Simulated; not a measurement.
# Calculations on Al

### Relaxation

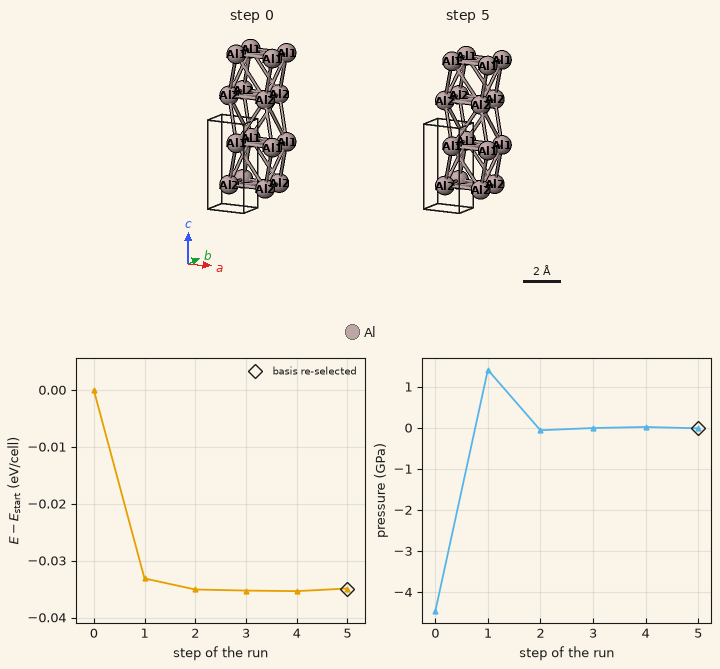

First and last geometry of a relaxation of solid Al (set up in P6_3/mmc), with the history of the run. Style: ball-and-stick. Shown: the cell of the calculation, repeated 2 × 2 × 2 with one cell outlined, slightly off an axis.

The calculation used an electronic-structure code, DFT PBEsol+D3(BJ), scalar-relativistic, plane waves, PAW. Settings: plane-wave cutoff 420 eV; k-point mesh 18 × 18 × 10; occupations gaussian; smearing width 0.1 eV; no spin polarisation; cell and atoms relaxed; force threshold 0.005 eV/Å; at most 80 steps.

Did the run converge, and what did it change?

Answer. It converged. The energy falls by 34.9 meV per cell of the calculation in 4 accepted moves (5 points after the start). All forces vanish by symmetry, so only the cell relaxes. Pressure: −4.47 GPa at the start and −0.01 GPa at the end. At 1 point the geometry stayed and the basis and grid were re-selected for the new cell (energy shift of 0.5 meV per cell of the calculation at most each time). The atoms keep their places relative to the cell (all moves are under 0.005 Å). The volume changes by −6.0 %, with a = b 2.812 → 2.790 Å (−0.8 %), c 4.867 → 4.648 Å (−4.5 %). Near-neighbour distances that change, for instance: Al1–Al2 2.925 → 2.828 Å, Al1–Al1 2.812 → 2.790 Å. The space group stays P6_3/mmc (No. 194). The run took 18 s on 1 thread of Intel(R) Xeon(R) Platinum 8124M CPU @ 3.00GHz (Skylake/Cascade Lake) (shared host), peak memory 0.45 GiB.

### Relaxation

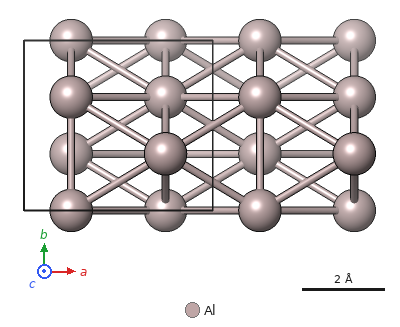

Starting structure of a crystal of Al (set up in P6_3/mmc). Style: ball-and-stick. Shown: the cell of the calculation, repeated 2 × 1 × 1 with one cell outlined, along the c axis.

Case: 0 of 6 Al sites taken by B, cell and atoms relaxed.

These are results of an electronic-structure code, DFT PBEsol+D3(BJ), scalar-relativistic, plane waves, PAW, not measurements.

Input file:
```yaml
crystal:
  lattice:
    - [0.0, 0.0, -4.6479176761]
    - [-4.1853887785, -2.4164353379, 0.0]
    - [0.0, 4.8328706758, 0.0]
  atoms:
    - { symbol: Al, position: [0.25, 0.3333333333, 0.3333333333] }
    - { symbol: Al, position: [0.25, 0.6666666667, 0.0] }
    - { symbol: Al, position: [0.25, 0.0, 0.6666666667] }
    - { symbol: Al, position: [0.75, 0.6666666667, 0.6666666667] }
    - { symbol: Al, position: [0.75, 1.0, 0.3333333333] }
    - { symbol: Al, position: [0.75, 0.3333333333, 1.0] }
basis:
  ecutwfc: 420
kpoints:
  mp_grid: { grid: [6, 12, 12] }
hamiltonian:
  xc: pbesol
  dispersion: d3bj
scf:
  occupations: { method: gaussian, width: 0.1 }
output:
  forces: true
  stress: true
  eigenvalues: true
  write_density: true
  write_potential: true
  elf: true
  volumetric_format: npy
relax:
  adjacent_minimum: "off"
  f_tol: 0.015
  max_steps: 60
  cell: { stress_tol: 0.15 }
```

Launched with:
```bash
dft run input.yaml --threads 1 --pin off --max-ram 2560MiB --backend cpu --events-out ev --progress --plain --runs-dir out
```

### Predict the outcome.

Over 2 accepted moves (3 points after the start) the energy falls by 0.8 meV per atom. All forces vanish by symmetry, so only the cell relaxes. Pressure: 0.09 GPa at the start and 0.01 GPa at the end. At 1 point the geometry stayed and the basis and grid were re-selected for the new cell (energy shift of less than 0.05 meV per atom at most each time). The atoms keep their places relative to the cell (all moves are under 0.005 Å). The drawn cell changes as follows: a 4.648 → 4.611 Å (−0.8 %), b = c 4.833 → 4.854 Å (+0.4 %); the volume changes by +0.1 %. Among the contacts that change: Al1–Al2 2.790 → 2.802 Å, Al1–Al4 2.828 → 2.817 Å. The space group stays P6_3/mmc (No. 194). Cost: 25 s on 1 thread of Intel(R) Xeon(R) Platinum 8124M CPU @ 3.00GHz (Skylake/Cascade Lake), with other jobs on the host, peak memory 0.51 GiB.

Step by step:

| step | E − E(0), meV/atom | pressure, GPa | volume, Å³/atom | note |
| --- | --- | --- | --- | --- |
| 0 | 0.00 | 0.09 | 15.669 |  |
| 1 | -0.78 | 0.05 | 15.672 |  |
| 2 | -0.80 | 0.00 | 15.680 |  |
| 3 | -0.81 | 0.01 | 15.680 | same geometry, new basis |

### Scan

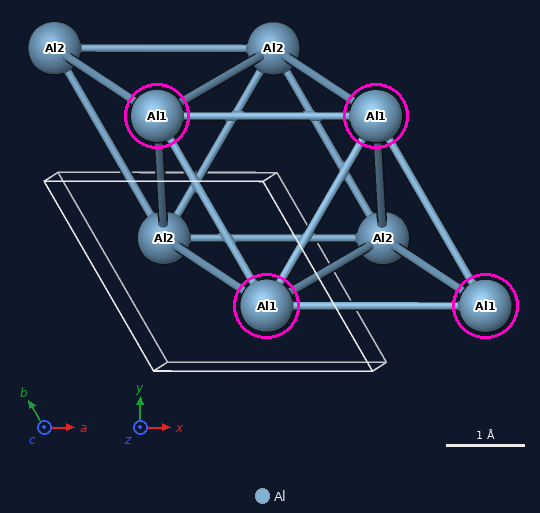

A scan of crystalline Al (P6_3/mmc): Al1 (one in each cell of 2 atoms) is moved over the plane of the Cartesian directions x and y, all else fixed. The picture shows the reference cell. The ringed atoms are those of the scanned coordinate. The picture is a ball-and-stick view of the cell of the calculation, repeated 2 × 2 × 1 with one cell outlined, seen nearly along the normal of the scanned plane.

Computed with an electronic-structure code, DFT PBEsol+D3(BJ), scalar-relativistic, plane waves, PAW. Set-up: plane-wave cutoff 420 eV; k-point mesh 18 × 18 × 10; occupations gaussian; smearing width 0.15 eV; no spin polarisation. Energies (free energies at the smearing named) are counted from the cell as listed in its source, which wasn't relaxed.

The input:
```yaml
crystal:
  lattice:
    - [2.8124553515, 0.0, 0.0]
    - [-1.4062276757, 2.4356577814, 0.0]
    - [0.0, 0.0, 4.86685]
  atoms:
    - { symbol: Al, position: [0.6666666667, 0.3333333333, 0.75] }
    - { symbol: Al, position: [0.3333333333, 0.6666666667, 0.25] }
basis:
  ecutwfc: 420
kpoints:
  mp_grid: { grid: [18, 18, 10] }
hamiltonian:
  xc: pbesol
  dispersion: d3bj
scf:
  occupations: { method: gaussian, width: 0.15 }
output:
  forces: true
  stress: true
  eigenvalues: true
```

Run as
```bash
dft run input.yaml --threads 1 --pin off --max-ram 2560MiB --backend cpu --events-out ev --progress --plain --runs-dir out
```

Question: Give the energy at each point on a grid with rows −0.60, −0.30, 0.00, 0.30, 0.60 and columns −0.60, −0.30, 0.00, 0.30, 0.60 (displacement along x (Å); displacement along y (Å)).

Answer: Rows: displacement along x (Å); columns: displacement along y (Å); values in meV/cell.

```
       −0.60  −0.30  0.00  0.30  0.60
−0.60    115     72   122   225   313
−0.30    161     50    34    80   133
 0.00    180     41     0    26    65
 0.30    161     50    34    80   133
 0.60    115     72   122   225   313
```

In pairs of (displacement along x (Å); displacement along y (Å)): the lowest computed point lies at (0.00, 0.00) (0 meV/cell), the highest at (−0.60, 0.60), (0.60, 0.60) (313 meV/cell).

As a map, interpolated between the computed points (dots):

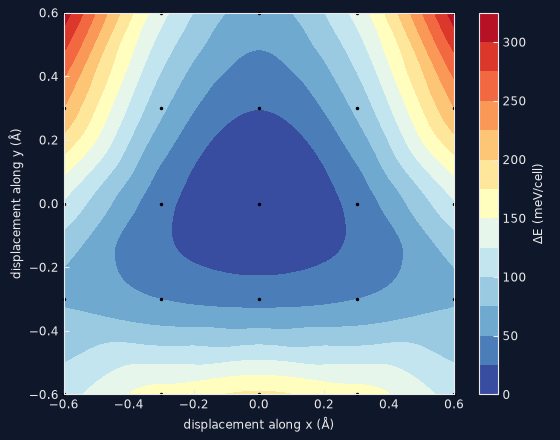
